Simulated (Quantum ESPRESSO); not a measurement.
**Electronic-structure run of BN (part 3 of 3)**

Continued. System: BN (F-43m, 2 atoms in the cell). Method: Kohn-Sham DFT of a periodic cell, rev-vdW-DF2, PseudoDojo 0.4.1 SR PBE standard, no spin polarisation (Quantum ESPRESSO 7.5); cutoff 1142.88 eV, 13×13×13 k-mesh, fermi-dirac of 0.05 eV. The structure derives from a Materials Project entry.

File pp_density.out, continued
```
     %%%%%%%%%%%%%%%%%%%%%%%%%%%%%%%%%%%%%%%%%%%%%%%%%%%%%%%%%%%%%%%%%%%%%%%%
     %                                                                      %
     %  vdW-DF NEWS:                                                        %
     %                                                                      %
     %  * vdW-DF3 is now available. DOI: 10.1021/acs.jctc.0c00471           %
     %    use with input_dft = 'vdW-DF3-opt1' or 'vdW-DF3-opt2'             %
     %                                                                      %
     %  * Unscreened and range-separated hybrid vdW-DF-cx functionals       %
     %    DOI: 10.1063/1.4986522 and 10.1088/1361-648X/ac2ad2               %
     %    use with input_dft = 'vdW-DF-cx0'    and 'vdW-DF-ahcx'            %
     %  * Unscreened and range-separated hybrid vdW-DF2-b86r functionals    %
     %    DOI: 10.1063/1.4986522 and DOI: 10.1103/PhysRevX.12.041003        %
     %    use with input_dft = 'vdW-DF2-br0' and 'vdW-DF2-ahbr'             %
     %                                                                      %
     %%%%%%%%%%%%%%%%%%%%%%%%%%%%%%%%%%%%%%%%%%%%%%%%%%%%%%%%%%%%%%%%%%%%%%%%

     Calling punch_plot, plot_num =   0
     Writing data to file  density.dat
     Reading data from file  density.dat

     Writing data to be plotted to file density.cube
     Plot Type: 3D                     Output format: Gaussian cube

=------------------------------------------------------------------------------=
   JOB DONE.
=------------------------------------------------------------------------------=
```

File pp_elf.out
```
This program is part of the open-source Quantum ESPRESSO suite
     for quantum simulation of materials; please cite
         "P. Giannozzi et al., J. Phys.:Condens. Matter 21 395502 (2009);
         "P. Giannozzi et al., J. Phys.:Condens. Matter 29 465901 (2017);
         "P. Giannozzi et al., J. Chem. Phys. 152 154105 (2020);
          URL
     in publications or presentations arising from this work. More details at

     ./tmp/pwscf.save/

     IMPORTANT: XC functional enforced from input :
     Exchange-correlation= VDW-DF2-B86R
                           (   1   4  26   0   2   0   0)
     Any further DFT definition will be discarded
     Please, verify this is what you really want

     G-vector sticks info
     --------------------
     sticks:   dense  smooth     PW     G-vecs:    dense   smooth      PW
     Sum         547     547    163                 8363     8363    1459

     Using Slab Decomposition

     %%%%%%%%%%%%%%%%%%%%%%%%%%%%%%%%%%%%%%%%%%%%%%%%%%%%%%%%%%%%%%%%%%%%%%%%
     %                                                                      %
     % You are using vdW-DF, which was implemented by the Thonhauser group. %
     % Please cite the following two papers that made this development      %
     % possible and the two reviews that describe the various versions:     %
     %                                                                      %
     %   T. Thonhauser et al., PRL 115, 136402 (2015).                      %
     %   T. Thonhauser et al., PRB 76, 125112 (2007).                       %
     %   K. Berland et al., Rep. Prog. Phys. 78, 066501 (2015).             %
     %   D.C. Langreth et al., J. Phys.: Condens. Matter 21, 084203 (2009). %
     %                                                                      %
     % If you are calculating stress with vdW-DF, please also cite:         %
     %                                                                      %
     %   R. Sabatini et al., J. Phys.: Condens. Matter 24, 424209 (2012).   %
     %                                                                      %
     %%%%%%%%%%%%%%%%%%%%%%%%%%%%%%%%%%%%%%%%%%%%%%%%%%%%%%%%%%%%%%%%%%%%%%%%

     %%%%%%%%%%%%%%%%%%%%%%%%%%%%%%%%%%%%%%%%%%%%%%%%%%%%%%%%%%%%%%%%%%%%%%%%
     %                                                                      %
     %  vdW-DF NEWS:                                                        %
     %                                                                      %
     %  * vdW-DF3 is now available. DOI: 10.1021/acs.jctc.0c00471           %
     %    use with input_dft = 'vdW-DF3-opt1' or 'vdW-DF3-opt2'             %
     %                                                                      %
     %  * Unscreened and range-separated hybrid vdW-DF-cx functionals       %
     %    DOI: 10.1063/1.4986522 and 10.1088/1361-648X/ac2ad2               %
     %    use with input_dft = 'vdW-DF-cx0'    and 'vdW-DF-ahcx'            %
     %  * Unscreened and range-separated hybrid vdW-DF2-b86r functionals    %
     %    DOI: 10.1063/1.4986522 and DOI: 10.1103/PhysRevX.12.041003        %
     %    use with input_dft = 'vdW-DF2-br0' and 'vdW-DF2-ahbr'             %
     %                                                                      %
     %%%%%%%%%%%%%%%%%%%%%%%%%%%%%%%%%%%%%%%%%%%%%%%%%%%%%%%%%%%%%%%%%%%%%%%%

     Calling punch_plot, plot_num =   8
     Message from routine do_elf_kin:
     elf/kin + US not fully implemented
     Writing data to file  elf.dat
     Reading data from file  elf.dat

     Writing data to be plotted to file elf.cube
     Plot Type: 3D                     Output format: Gaussian cube

=------------------------------------------------------------------------------=
   JOB DONE.
=------------------------------------------------------------------------------=
```

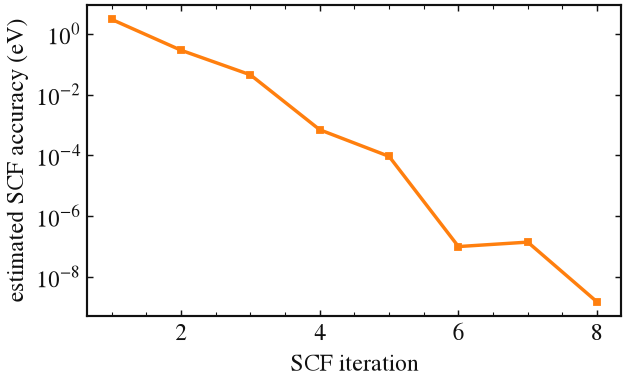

Convergence of the self-consistent field: estimated SCF accuracy against the iteration. The field takes 8 iterations in all.

The run was set up as follows.

Input file
```
&CONTROL
  calculation = 'scf'
  prefix = 'pwscf'
  outdir = './tmp'
  pseudo_dir = './pseudo'
  tprnfor = .true.
  tstress = .true.
  disk_io = 'low'
/
&SYSTEM
  ibrav = 0
  A = 2.5639706
  nat = 2
  ntyp = 2
  ecutwfc = 84
  nbnd = 9
  input_dft = 'vdw-df2-b86r'
  occupations = 'smearing'
  smearing = 'fd'
  degauss = 0.00367493
/
&ELECTRONS
  conv_thr = 4d-10
  electron_maxstep = 120
  mixing_beta = 0.5
/
ATOMIC_SPECIES
N     14.0070 N.upf
B     10.8100 B.upf
CELL_PARAMETERS alat
   0.0000000000    0.7071067820    0.7071067820
   0.7071067820    0.0000000000    0.7071067820
   0.7071067820    0.7071067820    0.0000000000
ATOMIC_POSITIONS alat
N      0.3535533910    0.3535533910    0.3535533910
B      0.0000000000    0.0000000000    0.0000000000
K_POINTS automatic
13 13 13 0 0 0
```

File pp_density.in
```
&INPUTPP
  prefix = 'pwscf'
  outdir = './tmp'
  filplot = 'density.dat'
  plot_num = 0
/
&PLOT
  nfile = 1
  filepp(1) = 'density.dat'
  iflag = 3
  output_format = 6
  fileout = 'density.cube'
/
```

File pp_potential.in
```
&INPUTPP
  prefix = 'pwscf'
  outdir = './tmp'
  filplot = 'potential.dat'
  plot_num = 11
/
&PLOT
  nfile = 1
  filepp(1) = 'potential.dat'
  iflag = 3
  output_format = 6
  fileout = 'potential.cube'
/
```

File pp_elf.in
```
&INPUTPP
  prefix = 'pwscf'
  outdir = './tmp'
  filplot = 'elf.dat'
  plot_num = 8
/
&PLOT
  nfile = 1
  filepp(1) = 'elf.dat'
  iflag = 3
  output_format = 6
  fileout = 'elf.cube'
/
```

File bands.in
```
&CONTROL
  calculation = 'bands'
  prefix = 'pwscf'
  outdir = './tmp'
  pseudo_dir = './pseudo'
  disk_io = 'low'
  verbosity = 'high'
/
&SYSTEM
  ibrav = 0
  A = 2.5639706
  nat = 2
  ntyp = 2
  ecutwfc = 84
  nbnd = 9
  input_dft = 'vdw-df2-b86r'
  occupations = 'smearing'
  smearing = 'fd'
  degauss = 0.00367493
/
&ELECTRONS
  conv_thr = 1d-08
  electron_maxstep = 120
  mixing_beta = 0.5
  diago_full_acc = .true.
/
ATOMIC_SPECIES
N     14.0070 N.upf
B     10.8100 B.upf
CELL_PARAMETERS alat
   0.0000000000    0.7071067820    0.7071067820
   0.7071067820    0.0000000000    0.7071067820
   0.7071067820    0.7071067820    0.0000000000
ATOMIC_POSITIONS alat
N      0.3535533910    0.3535533910    0.3535533910
B      0.0000000000    0.0000000000    0.0000000000
K_POINTS crystal
60
 0.0000000000  0.0000000000  0.0000000000 1
 0.0625000000  0.0000000000  0.0625000000 1
 0.1250000000  0.0000000000  0.1250000000 1
 0.1875000000  0.0000000000  0.1875000000 1
 0.2500000000  0.0000000000  0.2500000000 1
 0.3125000000  0.0000000000  0.3125000000 1
 0.3750000000  0.0000000000  0.3750000000 1
 0.4375000000  0.0000000000  0.4375000000 1
 0.5000000000  0.0000000000  0.5000000000 1
 0.5000000000  0.0625000000  0.5625000000 1
 0.5000000000  0.1250000000  0.6250000000 1
 0.5000000000  0.1875000000  0.6875000000 1
 0.5000000000  0.2500000000  0.7500000000 1
 0.4375000000  0.3125000000  0.7500000000 1
 0.3750000000  0.3750000000  0.7500000000 1
 0.3375000000  0.3375000000  0.6750000000 1
 0.3000000000  0.3000000000  0.6000000000 1
 0.2625000000  0.2625000000  0.5250000000 1
 0.2250000000  0.2250000000  0.4500000000 1
 0.1875000000  0.1875000000  0.3750000000 1
 0.1500000000  0.1500000000  0.3000000000 1
 0.1125000000  0.1125000000  0.2250000000 1
 0.0750000000  0.0750000000  0.1500000000 1
 0.0375000000  0.0375000000  0.0750000000 1
 0.0000000000  0.0000000000  0.0000000000 1
 0.0625000000  0.0625000000  0.0625000000 1
 0.1250000000  0.1250000000  0.1250000000 1
 0.1875000000  0.1875000000  0.1875000000 1
 0.2500000000  0.2500000000  0.2500000000 1
 0.3125000000  0.3125000000  0.3125000000 1
 0.3750000000  0.3750000000  0.3750000000 1
 0.4375000000  0.4375000000  0.4375000000 1
 0.5000000000  0.5000000000  0.5000000000 1
 0.5250000000  0.4500000000  0.5250000000 1
 0.5500000000  0.4000000000  0.5500000000 1
 0.5750000000  0.3500000000  0.5750000000 1
 0.6000000000  0.3000000000  0.6000000000 1
 0.6250000000  0.2500000000  0.6250000000 1
 0.5833333333  0.2500000000  0.6666666667 1
 0.5416666667  0.2500000000  0.7083333333 1
 0.5000000000  0.2500000000  0.7500000000 1
 0.5000000000  0.2857142857  0.7142857143 1
 0.5000000000  0.3214285714  0.6785714286 1
 0.5000000000  0.3571428571  0.6428571429 1
 0.5000000000  0.3928571429  0.6071428571 1
 0.5000000000  0.4285714286  0.5714285714 1
 0.5000000000  0.4642857143  0.5357142857 1
 0.5000000000  0.5000000000  0.5000000000 1
 0.4821428571  0.4821428571  0.5357142857 1
 0.4642857143  0.4642857143  0.5714285714 1
 0.4464285714  0.4464285714  0.6071428571 1
 0.4285714286  0.4285714286  0.6428571429 1
 0.4107142857  0.4107142857  0.6785714286 1
 0.3928571429  0.3928571429  0.7142857143 1
 0.3750000000  0.3750000000  0.7500000000 1
 0.6250000000  0.2500000000  0.6250000000 1
 0.5937500000  0.1875000000  0.5937500000 1
 0.5625000000  0.1250000000  0.5625000000 1
 0.5312500000  0.0625000000  0.5312500000 1
 0.5000000000  0.0000000000  0.5000000000 1
```

Run as:
```bash
OMP_NUM_THREADS=1 pw.x -in pw.in > pw.out
OMP_NUM_THREADS=1 pp.x -in pp_density.in > pp_density.out
OMP_NUM_THREADS=1 pp.x -in pp_potential.in > pp_potential.out
OMP_NUM_THREADS=1 pp.x -in pp_elf.in > pp_elf.out
OMP_NUM_THREADS=1 pw.x -in bands.in > bands.out
```

Key numbers

```json
{"quantity": "outcome", "value": "converged"}
{"quantity": "space group (tolerance 0.01 Å)", "value": "F-43m (216)"}
{"quantity": "electrons treated", "value": "8"}
{"quantity": "free energy", "value": "−365.4174 eV"}
{"quantity": "Fermi energy", "value": "13.194 eV"}
{"quantity": "gap on the k-point mesh", "value": "4.60 eV"}
{"quantity": "gap on the band path", "value": "4.53 eV"}
{"quantity": "pressure", "value": "−1.04 GPa"}
{"quantity": "largest force (length of the vector)", "value": "under 0.001 eV/Å"}
{"quantity": "hardware", "value": "1 thread of Intel Xeon @ 2.30GHz (Granite Rapids), 24 GiB of memory available, shared host"}
{"quantity": "wall time", "value": "4.8 min"}
{"quantity": "peak memory", "value": "0.09 GiB"}
```

Remarks

Further notes kept with the run: potentials made for another functional. Points of doubt noted for this run: potentials made for another functional.
